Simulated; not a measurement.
**Field-gradient calculation, with input and output: TiSi₂**

- system: TiSi₂ (Fddd, 6 atoms in the cell)
- method: DFT, PBEsol, PAW with the program's default frozen-core files, scalar-relativistic, no spin polarisation

The structure derives from an entry of the Crystallography Open Database. It belongs to a series of runs on one base structure; here: volume scaled by 1.01, PAW files. Figures and captions count atoms from 1; the log counts them from 0 in places.

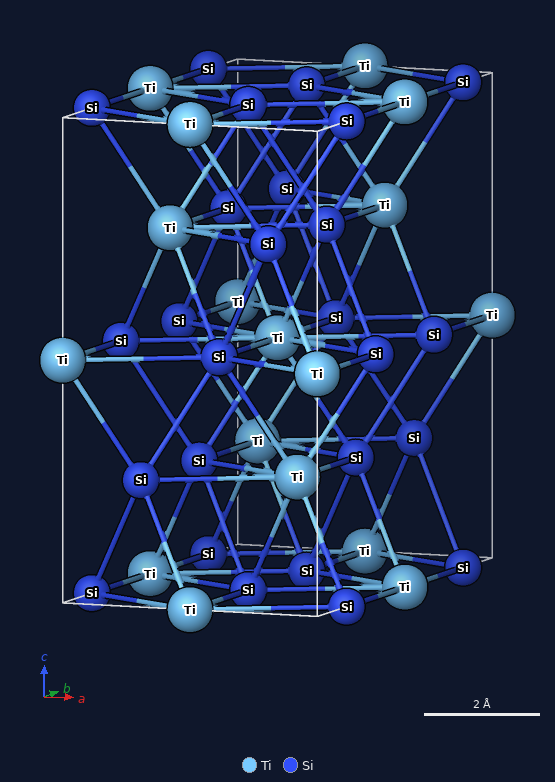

Figure 1. The input geometry (ball-and-stick view of the cell 4 times as large as that of the calculation, set on its symmetry axes, seen slightly off an axis). An atom can appear more than once, as a periodic image.

**Results in brief**

```csv
quantity,value
outcome,converged
space group (tolerance 0.01 Å),Fddd (70)
electrons treated,40
free energy,−7437.7881 eV
Fermi energy,12.437 eV
pressure,−3.16 GPa
field gradient V_zz (10²¹ V/m²),"Ti 1.09, Ti 1.09, Si −3.38, Si −3.38, Si −3.38, Si −3.38"
largest force (length of the vector),0.170 eV/Å
hardware,"2 threads of Arm Neoverse V2, 24 GiB of memory available, shared host"
wall time,7.1 s (CPU time 14 s)
peak memory,0.51 GiB
```

**Input**
```yaml
crystal:
  lattice:
    - [0.0, 4.1316811636, 4.2756579113]
    - [2.3944286297, 0.0, 4.2756579113]
    - [2.3944286297, 4.1316811636, 0.0]
  atoms:
    - { symbol: Ti, position: [0.75, 0.75, 0.75] }
    - { symbol: Ti, position: [0.5, 0.5, 0.5] }
    - { symbol: Si, position: [0.083, 0.417, 0.083] }
    - { symbol: Si, position: [0.417, 0.083, 0.417] }
    - { symbol: Si, position: [0.167, 0.833, 0.167] }
    - { symbol: Si, position: [0.833, 0.167, 0.833] }
kpoints:
  mp_grid: { grid: [8, 8, 8] }
scf:
  occupations: { method: fermi_dirac, width: 0.08 }
hamiltonian:
  xc: pbesol
  pseudopotentials: { kind: paw }
output:
  forces: true
  stress: true
  eigenvalues: true
  efg: { contact_densities: true }
  write_density: true
  write_potential: true
  elf: true
  volumetric_format: npy
```

Command:
```bash
dft run input.yaml --threads 2 --pin off --max-ram 8192MiB --backend cpu --events-out ev --progress --plain --runs-dir out
```

**What the program printed**
```
Engine: dft, aarch64-unknown-linux-gnu
Pseudopotentials: kind: paw
Pseudopotential: Ti, paw, valence charge 12, recommended cutoff 420 eV (normal), Ti.paw
Pseudopotential: Si, paw, valence charge 4, recommended cutoff 420 eV (normal), Si.paw
Functional definition: PBEsol
  exchange = pbesol_x
  correlation = pbesol_c
Crystal: 6 atoms, lattice volume = 84.598 Å³
Basis set: ecut = 420 eV, 1627 PW (Γ), exchange–correlation on 80×72×64 points (8 copies of the dense FFT grid, shifted against one another)
Bands: 26, of which v1, the nominal top of the filled ones, is band 20 counted from 1 (19 counted from 0)
Symmetry: 8 space group operations
Space group: Fddd (ITA 70), of the structure as read, at distance tolerance 4.4e-5 Å
k-points: 95 of 512
Non-local potential: Ti, projectors of the file, l = 0: 3, l = 1: 2, l = 2: 3, l = 3: 1
Non-local potential: Si, projectors of the file, l = 0: 2, l = 1: 2, l = 2: 2
PAW form: soft (Blöchl's): semilocal exchange-correlation on the pseudo side does not see the compensation charge
PAW frozen core: Ti, regenerated for the run's functional, and the local potential with it (the file was generated under x = pbe(κ = 0.804, μ = 0.2195149727645171), c = pbe(β = 0.06672455060314922))
PAW frozen core: Si, regenerated for the run's functional, and the local potential with it (the file was generated under x = pbe(κ = 0.804, μ = 0.2195149727645171), c = pbe(β = 0.06672455060314922))
PAW one-centre angular grid: Ti, 590 points (default); XC on 64 Gauss nodes
PAW one-centre angular grid: Si, 110 points (default); XC on 64 Gauss nodes
Initial density: superposition of atomic densities (neutral atoms: chi_scale 0, normalization atom), corrected by the library's trained network
Initial wavefunctions: pseudopotential atomic-orbital guess
Functional: x = pbesol(κ = 0.804, μ = 0.12345679012345678), c = pbesol(β = 0.046)
SCF iter   1: F=—  HF=-7437.792929 eV  |F-HF|=—  |Δ(HF+E_count)|=         —  Δρ=3.97e-3  dr2=1.93e-2  ethr=1.77e-3  ⟨swp⟩=6.2  Hψ=12313  notcnv=0  defer=3
preconditioner: auto → Kerker (q_TF=auto, 2.408 Å⁻¹)  [metal: Δε(μ)=0.015 eV  Ē_g=6.347 eV  σ=0.080 eV  W_gap=0.05  n_scr=16 (ndim 8)  ℏωp=19.8 eV  f_vac=0.000  D(μ)=2.05/eV (n_scr^D=12)]
SCF iter   2: F=—  HF=-7437.789701 eV  |F-HF|=—  |Δ(HF+E_count)|=   3.23e-3  Δρ=2.36e-3  dr2=6.60e-3  ethr=4.82e-5  ⟨swp⟩=1.1  Hψ=3235  notcnv=0
SCF iter   3: F=—  HF=-7437.788144 eV  |F-HF|=—  |Δ(HF+E_count)|=   1.56e-3  Δρ=2.36e-4  dr2=5.66e-5  ethr=1.65e-5  ⟨swp⟩=2.2  Hψ=3540  notcnv=0
SCF iter   4: F=—  HF=-7437.788130 eV  |F-HF|=—  |Δ(HF+E_count)|=   1.40e-5  Δρ=9.51e-5  dr2=8.43e-6  ethr=1.42e-7  ⟨swp⟩=2.3  Hψ=3887  notcnv=0
SCF iter   5: F=—  HF=-7437.788129 eV  |F-HF|=—  |Δ(HF+E_count)|=   1.53e-6  Δρ=2.24e-5  dr2=2.79e-7  ethr=2.11e-8  ⟨swp⟩=2.7  Hψ=4136  notcnv=0
SCF iter   6: F=-7437.788129 eV  HF=-7437.788129 eV  |F-HF|=9.61e-9  |Δ(HF+E_count)|=   1.93e-8  Δρ=3.73e-6  dr2=1.32e-8  ethr=2.50e-10  ⟨swp⟩=8.9  Hψ=15122  notcnv=0
SCF 1 converged in 6 iterations: F = -7437.788129 eV  dr2 = 1.32e-8
  greatest PAW one-centre occupation: 0.999 electrons in one spin orbital (limit 2), on the Ti atom at site 1 (counted from 0), in its partial waves of l = 0
```

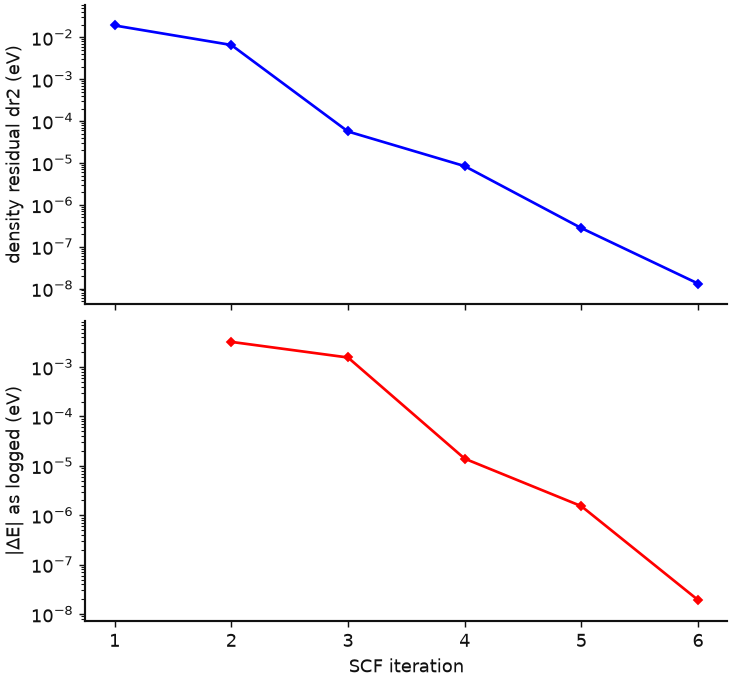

Figure 2. Convergence of the self-consistent field: density residual dr2 and size of the energy change against the SCF iteration. The residual falls at every step.

```
SCF converged after 6 iterations
Free energy (F): -7437.788129 eV
Harris-Foulkes:  -7437.788129 eV  (|F-HF|=9.61e-9)
Internal energy: -7437.744733 eV  (E = F + TS)
E sigma→0 (E₀):  -7437.766431 eV
Entropy (-TS):   -0.043395 eV (-7.233 meV/atom)
Fermi energy:    12.436506 eV
--- Per-component energies (eV) ---
  E_band       = -218.952824
  E_kinetic    = 718.275346
  E_local      = -2041.094035  (includes V_loc(G=0)·N_el)
  E_nonlocal   = 119.689470
  E_hartree    = 888.061133
  E_xc         = -420.114851
  E_vxc        = -440.875861  (∫ρ·V_xc dr)
  E_paw        = -4040.463343  (= ΣΔE_a)
  E_vpaw       = -351.064986  (= ΣTr[D̂ρ^β])
  E_aug_tail   = 0.000234  (compensation charges beyond the density's cutoff)
  E_ewald      = -2662.503698
  E_core_change = 0.405011  (= ΣΔE_core)
  E_smearing   = -0.043395  (= −TS)
  E_closure    = 0.000000  (closes the sum)
  Σ components = -7437.788129   (vs F -7437.788129, Δ=0.00e0)
--- Forces (eV/Å), atoms counted from 1 ---
  atom   1  Ti     0.00000000     0.00000000     0.00000000
  atom   2  Ti     0.00000000     0.00000000     0.00000000
  atom   3  Si     0.00000000     0.17006462     0.00000000
  atom   4  Si     0.00000000    -0.17006462     0.00000000
  atom   5  Si     0.00000000    -0.17006462     0.00000000
  atom   6  Si     0.00000000     0.17006462     0.00000000
  max |Σ_I F_I| component: 2.78e-17 eV/Å
--- Stress (GPa, compression-positive) ---
       -2.494868       0.000000       0.000000
        0.000000      -3.228564       0.000000
        0.000000       0.000000      -3.747727
  P = ⅓ Tr σ = -3.1571 GPa (-31.571 kbar)
--- PAW observables at the nuclei: V_zz in 10²¹ V/m², potentials from the cell's mean, atoms counted from 1 ---
  atom   1  Ti V_zz =    +1.089447   η = 0.4738   by run symmetry: allowed
            electrostatic potential = -2531.483832 V   contact ρ = 56635.665346 e/Å³
  atom   2  Ti V_zz =    +1.089447   η = 0.4738   by run symmetry: allowed
            electrostatic potential = -2531.483832 V   contact ρ = 56635.665346 e/Å³
  atom   3  Si V_zz =    -3.382090   η = 0.2730   by run symmetry: allowed
            electrostatic potential = -1364.403277 V   contact ρ = 12763.678825 e/Å³
  atom   4  Si V_zz =    -3.382090   η = 0.2730   by run symmetry: allowed
            electrostatic potential = -1364.403277 V   contact ρ = 12763.678825 e/Å³
  atom   5  Si V_zz =    -3.382090   η = 0.2730   by run symmetry: allowed
            electrostatic potential = -1364.403277 V   contact ρ = 12763.678825 e/Å³
  atom   6  Si V_zz =    -3.382090   η = 0.2730   by run symmetry: allowed
            electrostatic potential = -1364.403277 V   contact ρ = 12763.678825 e/Å³
--- Band table (eV; the first three rows and the last of 95) ---
  k-point 0: bands = ["-43.5768", "-43.5486", "-20.0747", "-20.0543", "-19.9823", "-19.9673", "-19.9490", "-19.9416", "-0.0729", "5.6196", "6.7429", "7.1246", "7.6490", "8.6211", "8.6508", "9.8205", "10.2042", "10.5086", "10.7297", "10.9395", "11.5046", "14.4307", "15.6037", "15.6862", "15.7697", "15.8306"]
  k-point 1: bands = ["-43.5760", "-43.5494", "-20.0741", "-20.0539", "-19.9861", "-19.9673", "-19.9487", "-19.9415", "0.0918", "5.4422", "6.0961", "6.9324", "7.9101", "8.6470", "8.9905", "9.7902", "10.1331", "10.4631", "11.0120", "11.2340", "11.4829", "14.2652", "15.3873", "15.4980", "15.6608", "15.8224"]
  k-point 2: bands = ["-43.5737", "-43.5515", "-20.0741", "-20.0507", "-19.9971", "-19.9662", "-19.9488", "-19.9402", "0.5710", "4.9423", "5.1145", "6.7615", "7.7269", "8.5074", "9.4269", "9.6704", "10.6475", "11.0227", "11.2254", "11.4238", "12.0774", "13.8244", "15.0600", "15.1337", "15.3182", "15.3783"]
  k-point 94: bands = ["-43.5626", "-43.5626", "-20.0308", "-20.0308", "-20.0167", "-20.0167", "-19.9427", "-19.9427", "1.8519", "1.8519", "7.5070", "7.5070", "7.5359", "7.5359", "9.4539", "9.4539", "10.8425", "10.8425", "11.4079", "11.4079", "13.2299", "13.2299", "15.6363", "15.6363", "15.8316", "15.8316"]
```

**File rho_z.tsv**
```
# z_ang	rho[e/angstrom^3]
# format = dft-planar-average/11
# lattice	0.000000000	4.131681164	4.275657911
# lattice	2.394428630	0.000000000	4.275657911
# lattice	2.394428630	4.131681164	0.000000000
# sites	6
# site	22	3.591642945	6.197521745	6.413486867
# site	22	2.394428630	4.131681164	4.275657911
# site	14	1.197214315	0.685859073	2.137828956
# site	14	1.197214315	3.445822090	2.137828956
# site	14	2.394428630	1.379981509	4.275657911
# site	14	2.394428630	6.883380819	4.275657911
0.000000	2.956996e-1
0.149230	2.880913e-1
0.298460	2.821888e-1
0.447690	2.781916e-1
0.596920	2.767321e-1
0.746150	2.781916e-1
0.895380	2.821888e-1
1.044610	2.880913e-1
1.193840	2.956996e-1
1.343070	3.079205e-1
1.492300	3.333091e-1
1.641531	3.811761e-1
1.790761	4.525588e-1
1.939991	5.360435e-1
2.089221	6.127622e-1
2.238451	6.667955e-1
2.387681	6.908706e-1
2.536911	6.863965e-1
2.686141	6.632657e-1
2.835371	6.379668e-1
2.984601	6.271221e-1
3.133831	6.379668e-1
3.283061	6.632657e-1
3.432291	6.863965e-1
3.581521	6.908706e-1
3.730751	6.667955e-1
3.879981	6.127622e-1
4.029211	5.360435e-1
4.178441	4.525588e-1
4.327671	3.811761e-1
4.476901	3.333091e-1
4.626131	3.079205e-1
```

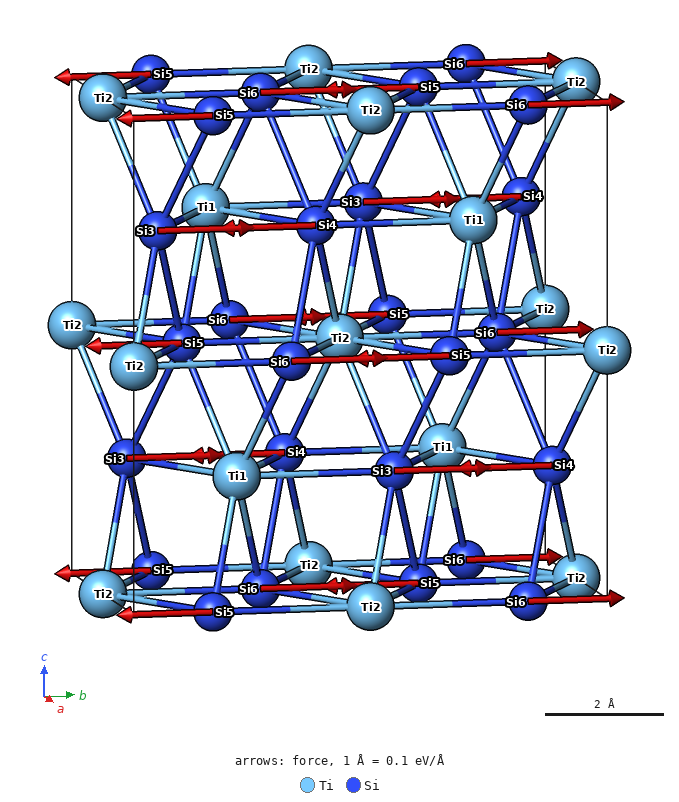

Figure 3. Forces on the atoms as red arrows (ball-and-stick view of the cell 4 times as large as that of the calculation, set on its symmetry axes, seen slightly off an axis; atoms are numbered from 1 in the order of the input). The largest act on all 4 Si atoms (0.17 eV/Å). The geometry is not a stationary point of this energy.

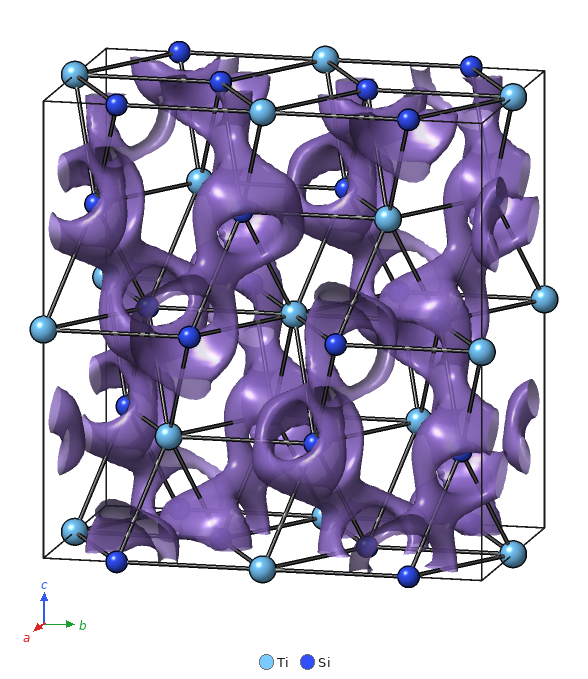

Figure 4. Isosurface of the electron localisation function at 0.7 (purple), seen slightly off an axis. Core shells and regions of very low density are left out. Sticks mark near contacts. The outline is the cell set on symmetry axes. The ELF exceeds this value in channels that run through the cell in one direction, counted in one cell of 24 atoms.  Values along some short contacts: Ti–Si (2.54 Å): the ELF is about 0.40 at the midpoint. Si–Si (2.55 Å): the ELF peaks at about 0.75 between the atoms, which marks a covalent bond. In a PAW calculation such maps are meaningful between the atoms, not at the nuclei.

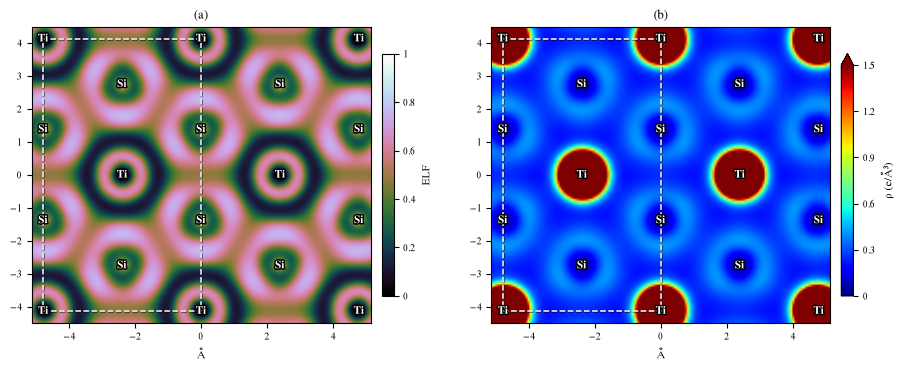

Figure 5. (a) ELF; (b) valence charge density (pseudo) on the (001) plane of the conventional cell. Ti–Si (2.76 Å): ρ is about 0.26 e/Å³ halfway; the ELF is about 0.40 at the midpoint. Away from the nuclei the density in this plane falls to 0.21 e/Å³ at its lowest. The strong features right at Ti lie inside the PAW spheres (semicore, d or f shells) and say nothing about bonding.
